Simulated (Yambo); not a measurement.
System: BN, space group R3m (No. 160), 2 atoms in the primitive cell; a = 2.502 Å, c = 10.119 Å (hexagonal axes). Starting point: PBEsol, PseudoDojo 0.4.1 SR PBEsol standard, no spin polarisation, no spin-orbit coupling, 6×6×6 k mesh, 1143 eV cutoff, fixed occupations (Yambo 5.3.0). Many-body step: HF with cutoff of exchange and Vxc 84 Ry.

In PBEsol the smallest gap over these k points is 4.21 eV, with direct gaps of 4.66 eV at (0.00, 0.33, −0.33), 5.39 eV at F and 6.26 eV at Γ.

### What does HF give?

Over the k points that were corrected, the smallest gap goes from 4.21 eV in PBEsol ((0.00, 0.33, −0.33) to F) to 12.40 eV in HF ((0.00, 0.33, −0.33) to F), a change of +8.19 eV (+195 %). Counted from the valence top, the lowest empty level moves by +8.68 eV at (0.00, 0.33, −0.33), +8.19 eV at F and +7.67 eV at Γ: a spread of 1.01 eV on a mean of 8.18 eV, so one scissor shift doesn't describe this level. Only two empty levels a point were corrected, so a higher one could drop under them. The top filled level also moves against the valence top, by −1.16 eV at Γ.

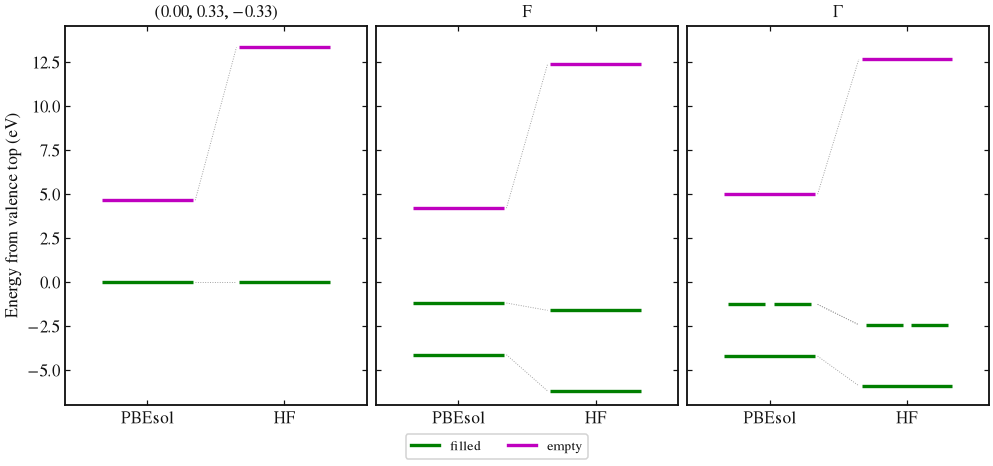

Levels at (0.00, 0.33, −0.33), F and Γ in PBEsol and in HF, each set counted from its own valence top. Only the states that were corrected are drawn, so degenerate partners can be missing. In reduced coordinates of the cell that was run, F is (0.5, 0.5, 0).

| k point | PBEsol direct gap (eV) | HF direct gap (eV) |
| --- | --- | --- |
| (0.00, 0.33, −0.33) | 4.66 | 13.34 |
| F | 5.39 | 14.00 |
| Γ | 6.26 | 15.09 |

Hartree-Fock has no screening and overstates gaps by far. The k mesh is coarse (spacing up to 0.49 Å⁻¹), so the values aren't converged. The usual form of BN is layered hexagonal.

Timing: the Yambo run behind this (2 atoms in its input) took 12 s of wall time on one thread of Intel Xeon Platinum 8259CL (Skylake/Cascade Lake). The host was shared with other jobs. The ground-state run before it isn't counted.
